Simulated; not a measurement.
## Geometry relaxation, with input and output: C6N (part 3 of 3)

C6N (slab, 7 atoms in the cell); DFT PBE+D3(BJ), scalar-relativistic, plane waves, PAW, spin-polarised; cutoff 420 eV, 12×12×1 k-mesh, Gaussian smearing of 0.05 eV, collinear spins. The structure derives from an entry of the Crystallography Open Database. The input holds or restrains some coordinates. It belongs to a series of runs on one base structure; here: N put at a top C site.

Geometry of the input (Å; fractional positions):
```
2.4656  0.0000  0.0000
-1.2328  2.1342  0.0000
0.0000  0.0000  25.7843
C  0.6667  0.3334  0.3297
C  0.3333  0.6666  0.3297
C  0.1667  0.3334  0.4612
C  0.8333  0.6666  0.4612
C  0.6667  0.3334  0.5928
C  0.3333  0.6666  0.5928
N  0.3333  0.6666  0.6502
```

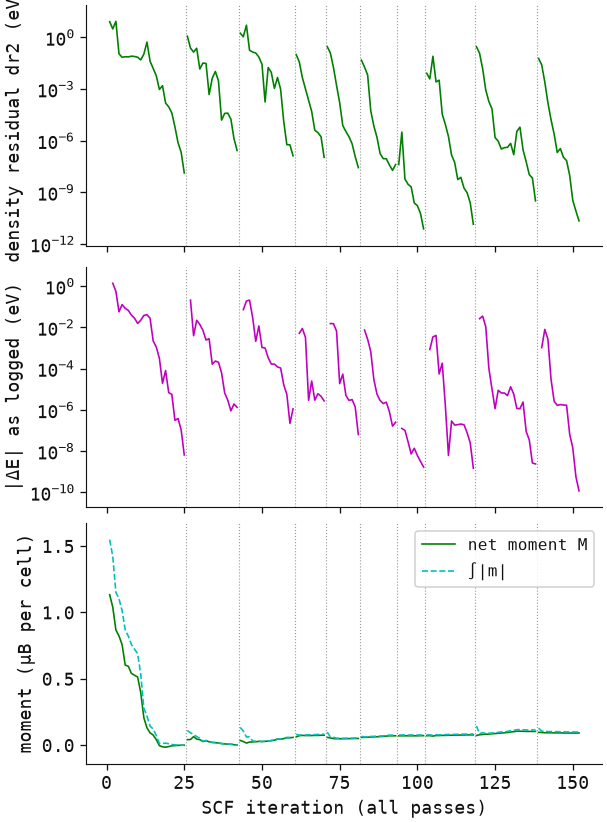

Figure 1. Convergence of the self-consistent field: density residual dr2, size of the energy change and magnetic moment against the SCF iteration. The dotted lines part the SCF passes of the relaxation: geometry steps, rejected trials and re-solves on a re-selected basis. The 10 passes take 9 to 25 iterations each, 152 in all. The net moment goes from 1.1 to 0.1 μB per cell.

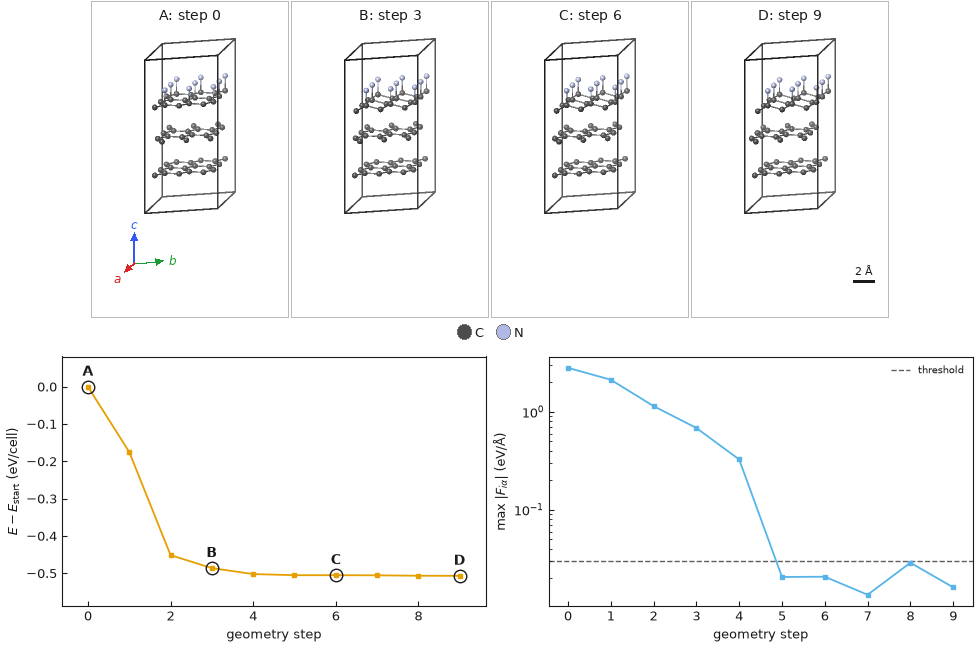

Figure 2. Frames of the restrained relaxation (ball-and-stick view of the 3 × 3 repeat of the cell, with the vacuum cut short, seen slightly off an axis) above the curves, on which the letters mark them (the first geometry is step 0 here and step 1 in the log).

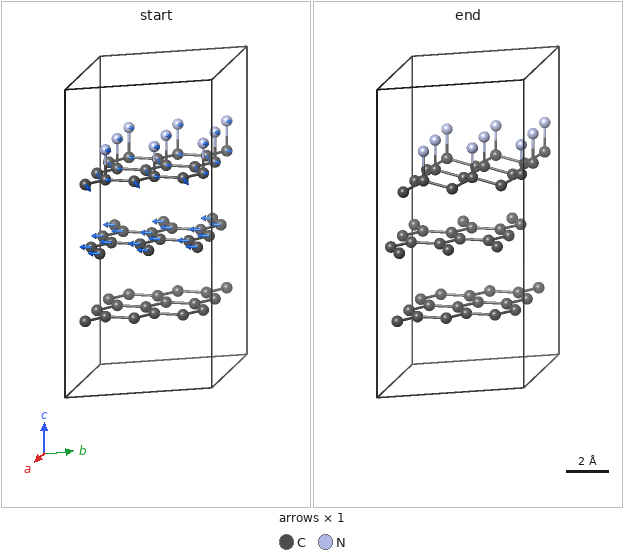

Figure 3. Before (left) and after (right) the restrained relaxation, at one scale (ball-and-stick view of the 3 × 3 repeat of the cell, with the vacuum cut short, seen slightly off an axis). The blue arrows give the displacements, at true length. The largest moves, 0.61 Å, are those of C3 and C4. By element the largest moves are C 0.61 Å, N 0.30 Å. The cell stays as it was. Among the contacts that change: C5–C6 1.423 → 1.460 Å, C6–N7 1.480 → 1.453 Å. Among the angles that change: C5–C6–N7 90.0° → 102.8°, C6–C5–C6 120.0° → 115.2°. Over 9 geometry steps the energy falls by 0.507 eV per cell of the calculation. The largest force component left free by the constraints goes from 2.8 to 0.016 eV/Å. (Atoms are counted from 1 in the order of the input.)

```
WARN: The output density's exchange-correlation potential varies sharply where the density is thin. Do not read a vacuum level from v_tot or v_xc, or from such a field of the output density. On a cell that repeats whose density bears no net charge and no dipole along the vacuum's axis use v_es (v_loc + v_h of the components); under efield.dipole_correction with no amplitude use v_es + v_field, which holds any external_charges[].barrier, or the levels of the report's work_function block, which leave it out; under a non-zero efield.amplitude the vacuum is tilted and has no level; on a cell that repeats and bears such a dipole with no correction it is tilted too, and efield.dipole_correction with no amplitude gives each side of its ramp a level where efield: is served; in a cell that repeats whose density bears a net charge (total_charge, or a fill off its count) it is curved and has none; of a slab under crystal.periodic whose density bears no net charge use v_es, which has a level on each side, short of where the two are joined; of another it falls or rises all the way out and has none; of a slab beside external_charges read slab_vacuum_level instead, which it has where they leave it neutral. The grid or the basis barely resolves most such structure, and the values can differ between equally converged runs; as a rule a tighter scf.convergence.dr2_threshold does not remove it. Where the density itself ripples (under the LDA too) a higher basis.ecutwfc lessens it. The files hold the spikes' plane waves up to the density's cutoff. Files: v_tot_of_output_density and the like, and their columns of v_z.tsv (output.write_potential); v_xc_of_output_density and the like, and their columns of v_comp_z.tsv (output.write_potential_components). Measured: with its Gaussian average of σ = 0.25 Å subtracted twice, the exchange-correlation potential is over 0.1 eV at 269 of the grid points where the equally averaged density (valence and model cores) is under 1e-3 e/Å³, and 0.261 eV at the most among them, at an averaged density of 4.2e-8 e/Å³. The input density's (outcome.potential() and, of a run that writes arrays, v_tot and v_xc) is over 0.1 eV, so measured, at 231 points of its own thin density, 0.324 eV at the most. See output.write_potential in the manual, Limitations
SCF converged after 14 iterations
Magnetization: 0.0916 μB (14.5458 up, 14.4542 down)
Absolute magnetization: 0.0996 μB (∫|ρ↑−ρ↓|, with the PAW one-centre terms)
Spin contamination: 0.0025 ħ² per cell (⟨S²⟩ above its minimum at these occupations)
Per-site moments (μB) at R_I (Å): [(0.0003989064051231185, 0.5870134275598089), (-0.00020272942807632454, 0.5870134275598089), (0.0012013446092610483, 0.5867388376902026), (-0.0004033598115370193, 0.5867388376902026), (0.02917516479882133, 0.6020589520345154), (-0.0015917357547323555, 0.5994547036551015), (0.015914673664938272, 0.5994547036551015)]
Free energy (F): -1885.564589 eV
Harris-Foulkes:  -1885.564589 eV  (|F-HF|=5.23e-12)
Internal energy: -1885.563071 eV  (E = F + TS)
E sigma→0 (E₀):  -1885.563830 eV
Entropy (-TS):   -0.001518 eV (-0.217 meV/atom)
Fermi energy:    0.128133 eV
Dipole field:    D = -0.101115 V/Å  (p = -0.075817 e·Å, saw-weighted, corrected)
Work function:   Φ+ = 6.8353 eV   Φ− = 4.2282 eV
Levels:          The Fermi level and band energies are counted from a zero that moves with the ramp; work functions are not
--- Per-component energies (eV) ---
  E_band       = -264.515240
  E_kinetic    = 669.838977
  E_local      = -22416.113136  (includes V_loc(G=0)·N_el)
  E_nonlocal   = 211.525212
  E_hartree    = 10879.499183
  E_xc         = -346.582859
  E_vxc        = -430.973950  (∫ρ·V_xc dr)
  E_paw        = -721.549750  (= ΣΔE_a)
  E_vpaw       = -57.892052  (= ΣTr[D̂ρ^β])
  E_aug_tail   = 0.000122  (compensation charges beyond the density's cutoff)
  E_efield     = 0.003833  (sawtooth field / dipole correction)
  E_vefield    = 0.101257  (∫n·V_field dr)
  E_ewald      = 9838.762748
  E_disp       = -0.947402  (pairwise vdW)
  E_smearing   = -0.001518  (= −TS)
  E_closure    = 0.000000  (closes the sum)
  Σ components = -1885.564589   (vs F -1885.564589, Δ=0.00e0)
--- Forces (eV/Å), atoms counted from 1 ---
  atom   1  C      0.00000000    -0.04863924     0.00728451
  atom   2  C      0.00000000     0.04952489    -0.00538421
  atom   3  C      0.00000000     0.00988181     0.00380970
  atom   4  C      0.00000000    -0.01105036    -0.00658917
  atom   5  C      0.00000000    -0.01595726     0.01612480
  atom   6  C      0.00000000     0.00622249    -0.00850145
  atom   7  N      0.00000000     0.01001830    -0.00675483
  max |Σ_I F_I| component: 1.06e-5 eV/Å
--- Band table (eV; the first three rows and the last of 86) ---
  k-point 0 ↑: bands = ["-21.9389", "-19.6842", "-19.4212", "-15.6088", "-8.3130", "-7.5363", "-6.9438", "-3.6455", "-3.6370", "-3.1706", "-3.1625", "-2.9563", "-2.9440", "-0.6725", "1.7807", "1.7848", "3.6723", "5.0507", "5.9957", "6.6970", "7.0947", "7.5640", "7.5722"]
  k-point 1 ↑: bands = ["-21.7750", "-19.5196", "-19.2575", "-15.4752", "-8.1218", "-7.3633", "-6.7722", "-4.4340", "-3.9792", "-3.8220", "-3.5961", "-3.5031", "-3.2960", "-0.5812", "1.4519", "1.7129", "3.8940", "5.2741", "6.2028", "6.8941", "7.3064", "7.6102", "8.1567"]
  k-point 2 ↑: bands = ["-21.2876", "-19.0277", "-18.7680", "-15.0904", "-7.5593", "-6.8625", "-6.3337", "-6.1709", "-5.4611", "-5.2360", "-4.7591", "-4.3000", "-4.0911", "-0.7829", "0.8128", "1.5012", "4.5571", "5.9389", "6.7700", "7.3199", "7.6123", "7.9885", "8.2456"]
  k-point 42 ↓: bands = ["-17.9235", "-15.3917", "-15.1480", "-13.4641", "-10.7814", "-10.6646", "-10.4470", "-9.5900", "-9.0980", "-8.8747", "-4.4204", "-3.7439", "-3.0653", "-2.4069", "-1.3138", "0.8696", "2.5779", "2.9949", "8.6761", "9.4924", "10.3833", "11.0521", "11.3361"]
--- Relaxed structure (10 steps of the walk, 10 accepted, 0 SCFs on fresh bases) ---
  F+E_penalty+E_count = -1885.56458910 eV   max|allowed force component| = 1.612e-2 eV/Å
  atoms:
    - { symbol: C, position: [0.6666996623500001, 0.33339932470000005, 0.32965834950000006] }
    - { symbol: C, position: [0.33330033765000006, 0.6666006753000001, 0.32965834950000006] }
    - { symbol: C, position: [0.0242027984835975, 0.04840559696719518, 0.46067983922385985] }
    - { symbol: C, position: [0.6909609281440033, 0.3819218562880064, 0.4608452845838883] }
    - { symbol: C, position: [0.7367993624352339, 0.47359872487046756, 0.5788369403712289] }
    - { symbol: C, position: [0.4034365952261884, 0.8068731904523768, 0.5914390791236566] }
    - { symbol: N, position: [0.4030373148189198, 0.8060746296378396, 0.6477998954683738] }
--- Löwdin populations: 7 sites ---
  site symbol       q [e]    m [muB]
     0      C      3.9581     0.0010
     1      C      3.9684    -0.0005
     2      C      3.9679     0.0025
     3      C      3.9626    -0.0014
     4      C      3.9299     0.0696
     5      C      3.8715    -0.0068
     6      N      5.0852     0.0267
  spilling = 0.008839 (of n_electrons = 29.000000)
```

File populations.tsv
```
# site	symbol	l	j	q_up	q_dn
# orbitals = lowdin
# n_electrons = 29.000000
# spilling = 0.008839
0	C	0_2S	-	0.454579	0.454529
0	C	1_2P	-	1.524998	1.524017
1	C	0_2S	-	0.453658	0.453696
1	C	1_2P	-	1.530282	1.530780
2	C	0_2S	-	0.453742	0.453602
2	C	1_2P	-	1.531489	1.529108
3	C	0_2S	-	0.454322	0.454412
3	C	1_2P	-	1.526276	1.527618
4	C	0_2S	-	0.501169	0.496709
4	C	1_2P	-	1.498590	1.433444
5	C	0_2S	-	0.440918	0.442127
5	C	1_2P	-	1.491447	1.497000
6	N	0_2S	-	0.896886	0.897222
6	N	1_2P	-	1.659018	1.632024
```

Trajectory as extended XYZ (Å, eV, eV/Å), 10 frames, from step=1 to step=10
```
7
Lattice="2.4656 0.0000 0.0000 -1.2328 2.1342 0.0000 0.0000 0.0000 25.7843" Properties=species:S:1:pos:R:3:forces:R:3 step=1 energy=-1885.05785
C     1.2328    0.7115    8.5000    0.0000  -0.1252  -0.0012
C     0.0000    1.4226    8.5000    0.0000   0.1252  -0.0010
C     0.0000    0.7115   11.8921    0.0000  -0.0432   0.0156
C     1.2328    1.4226   11.8921    0.0000   0.0382   0.0229
C     1.2328    0.7115   15.2843    0.0000  -0.0023  -2.8120
C     0.0000    1.4226   15.2843    0.0000   0.0033   0.9231
N     0.0000    1.4226   16.7643    0.0000   0.0041   1.8527
7
Lattice="2.4656 0.0000 0.0000 -1.2328 2.1342 0.0000 0.0000 0.0000 25.7843" Properties=species:S:1:pos:R:3:forces:R:3 step=2 energy=-1885.23274
C     1.2328    0.7115    8.5000    0.0000  -0.0954   0.0194
C     0.0000    1.4226    8.5000    0.0000   0.0956   0.0198
C     0.0000    0.6864   12.0845    0.0000  -0.0170  -0.0939
C     1.2328    1.3979   12.0848    0.0000  -0.0003  -0.0663
C     1.2328    0.7282   15.1137    0.0000   0.0023  -2.1266
C     0.0000    1.4394   15.1793    0.0000   0.0032   1.3197
N     0.0000    1.4396   16.6774    0.0000   0.0116   0.9280
7
Lattice="2.4656 0.0000 0.0000 -1.2328 2.1342 0.0000 0.0000 0.0000 25.7843" Properties=species:S:1:pos:R:3:forces:R:3 step=3 energy=-1885.50915
C     1.2328    0.7115    8.5000    0.0000  -0.1096   0.0092
C     0.0000    1.4226    8.5000    0.0000   0.1109   0.0084
C     0.0000    0.5600   11.9643    0.0000   0.0204  -0.0539
C     1.2328    1.2721   11.9665    0.0000  -0.0336  -0.0115
C     1.2328    0.8117   14.9701    0.0000   0.0243  -0.3792
C     0.0000    1.5229   15.2152    0.0000  -0.0066   1.1442
N     0.0000    1.5242   16.7506    0.0000  -0.0058  -0.7172
7
Lattice="2.4656 0.0000 0.0000 -1.2328 2.1342 0.0000 0.0000 0.0000 25.7843" Properties=species:S:1:pos:R:3:forces:R:3 step=4 energy=-1885.54392
C     1.2328    0.7115    8.5000    0.0000  -0.1098   0.0067
C     0.0000    1.4226    8.5000    0.0000   0.1115   0.0045
C     0.0000    0.4976   11.9332    0.0000   0.0220  -0.0255
C     1.2328    1.2098   11.9374    0.0000  -0.0330  -0.0120
C     1.2328    0.8508   14.9324    0.0000   0.0249   0.0946
C     0.0000    1.5618   15.2334    0.0000  -0.0079   0.6163
N     0.0000    1.5614   16.7359    0.0000  -0.0077  -0.6844
7
Lattice="2.4656 0.0000 0.0000 -1.2328 2.1342 0.0000 0.0000 0.0000 25.7843" Properties=species:S:1:pos:R:3:forces:R:3 step=5 energy=-1885.55985
C     1.2328    0.7115    8.5000    0.0000  -0.1169   0.0055
C     0.0000    1.4226    8.5000    0.0000   0.1191   0.0014
C     0.0000    0.4487   11.9128    0.0000  -0.0450   0.0440
C     1.2328    1.1597   11.9207    0.0000   0.0362  -0.0630
C     1.2328    0.8799   14.9321    0.0000  -0.0400  -0.1404
C     0.0000    1.5895   15.2537    0.0000   0.0499  -0.1739
N     0.0000    1.5865   16.6930    0.0000  -0.0033   0.3265
7
Lattice="2.4656 0.0000 0.0000 -1.2328 2.1342 0.0000 0.0000 0.0000 25.7843" Properties=species:S:1:pos:R:3:forces:R:3 step=6 energy=-1885.56289
C     1.2328    0.7115    8.5000    0.0000  -0.1140   0.0035
C     0.0000    1.4226    8.5000    0.0000   0.1166  -0.0029
C     0.0000    0.4230   11.8904    0.0000  -0.0096  -0.0198
C     1.2328    1.1347   11.8932    0.0000   0.0020   0.0206
C     1.2328    0.8886   14.9473    0.0000   0.0118   0.0093
C     0.0000    1.5995   15.2709    0.0000  -0.0073  -0.0037
N     0.0000    1.5960   16.7244    0.0000   0.0004  -0.0073
7
Lattice="2.4656 0.0000 0.0000 -1.2328 2.1342 0.0000 0.0000 0.0000 25.7843" Properties=species:S:1:pos:R:3:forces:R:3 step=7 energy=-1885.56289
C     1.2328    0.7115    8.5000    0.0000  -0.1140   0.0035
C     0.0000    1.4226    8.5000    0.0000   0.1166  -0.0029
C     0.0000    0.4230   11.8904    0.0000  -0.0096  -0.0197
C     1.2328    1.1347   11.8932    0.0000   0.0020   0.0207
C     1.2328    0.8886   14.9473    0.0000   0.0118   0.0091
C     0.0000    1.5995   15.2709    0.0000  -0.0073  -0.0035
N     0.0000    1.5960   16.7244    0.0000   0.0004  -0.0073
7
Lattice="2.4656 0.0000 0.0000 -1.2328 2.1342 0.0000 0.0000 0.0000 25.7843" Properties=species:S:1:pos:R:3:forces:R:3 step=8 energy=-1885.56320
C     1.2328    0.7115    8.5000    0.0000  -0.1105   0.0040
C     0.0000    1.4226    8.5000    0.0000   0.1133  -0.0030
C     0.0000    0.3905   11.8900    0.0000   0.0003   0.0020
C     1.2328    1.1024   11.8944    0.0000  -0.0072  -0.0019
C     1.2328    0.9029   14.9444    0.0000   0.0003   0.0136
C     0.0000    1.6137   15.2686    0.0000   0.0019  -0.0064
N     0.0000    1.6099   16.7220    0.0000   0.0018  -0.0084
7
Lattice="2.4656 0.0000 0.0000 -1.2328 2.1342 0.0000 0.0000 0.0000 25.7843" Properties=species:S:1:pos:R:3:forces:R:3 step=9 energy=-1885.56434
C     1.2328    0.7115    8.5000    0.0000  -0.0733   0.0060
C     0.0000    1.4226    8.5000    0.0000   0.0757  -0.0053
C     0.0000    0.1943   11.8781    0.0000  -0.0078   0.0284
C     1.2328    0.9058   11.8841    0.0000   0.0054  -0.0288
C     1.2328    0.9813   14.9324    0.0000   0.0006  -0.0010
C     0.0000    1.6926   15.2568    0.0000  -0.0102  -0.0116
N     0.0000    1.6887   16.7094    0.0000   0.0096   0.0122
7
Lattice="2.4656 0.0000 0.0000 -1.2328 2.1342 0.0000 0.0000 0.0000 25.7843" Properties=species:S:1:pos:R:3:forces:R:3 step=10 energy=-1885.56459
C     1.2328    0.7115    8.5000    0.0000  -0.0486   0.0073
C     0.0000    1.4226    8.5000    0.0000   0.0495  -0.0054
C     0.0000    0.1033   11.8783    0.0000   0.0099   0.0038
C     1.2328    0.8151   11.8826    0.0000  -0.0111  -0.0066
C     1.2328    1.0107   14.9249    0.0000  -0.0160   0.0161
C     0.0000    1.7220   15.2498    0.0000   0.0062  -0.0085
N     0.0000    1.7203   16.7030    0.0000   0.0100  -0.0068
```

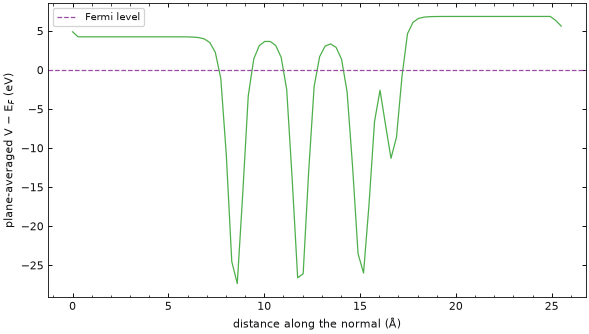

Figure 4. Plane average of the electrostatic potential energy of an electron across the cell, from the Fermi level. The vacuum level lies 6.84 eV above the Fermi level on the upper side and 4.23 eV on the lower.

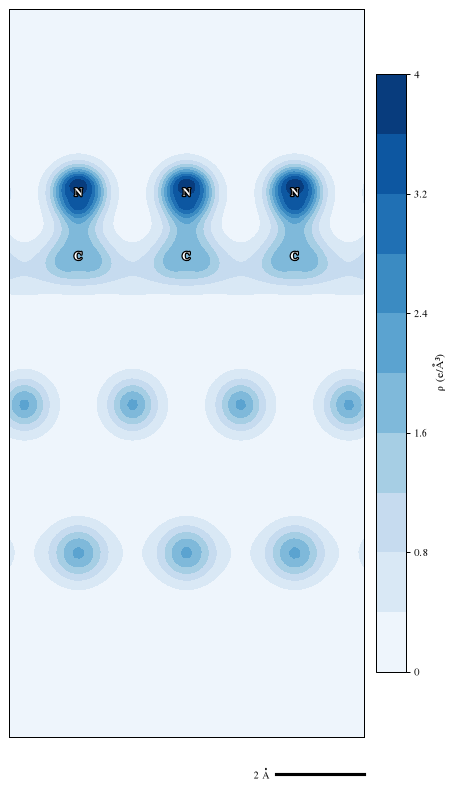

Figure 5. Valence charge density (pseudo) on the (010) plane of the calculation cell, a cut from vacuum to vacuum. Atoms in the plane: C and N. C–N (1.45 Å): ρ is about 1.9 e/Å³ halfway. The density dies away to nearly zero in the vacuum. The plotted fields are those of the smooth pseudo-waves, so they aren't physical inside the PAW spheres.

Results in brief

```csv
quantity,value
outcome,converged under the restraints of the input
electrons treated,29
free energy,−1885.5646 eV
"work function, top face",6.84 eV
"work function, bottom face",4.23 eV
Fermi energy,0.128 eV
gap on the k-point mesh,none (metallic)
net moment of the cell,0.09 μB
integrated absolute moment,0.10 μB
final volume,135.68 Å³
work function (upper face),6.84 eV
"largest force (length of the vector) at the end, held atoms and coordinates included",0.050 eV/Å
hardware,"1 thread of Intel Xeon (Sapphire Rapids), 64 GiB of memory available, shared host"
wall time,7.3 min
peak memory,0.57 GiB
```

Notes

The program warns: starting moments were lost or changed; the exchange-correlation potential is rough where the density is thin.
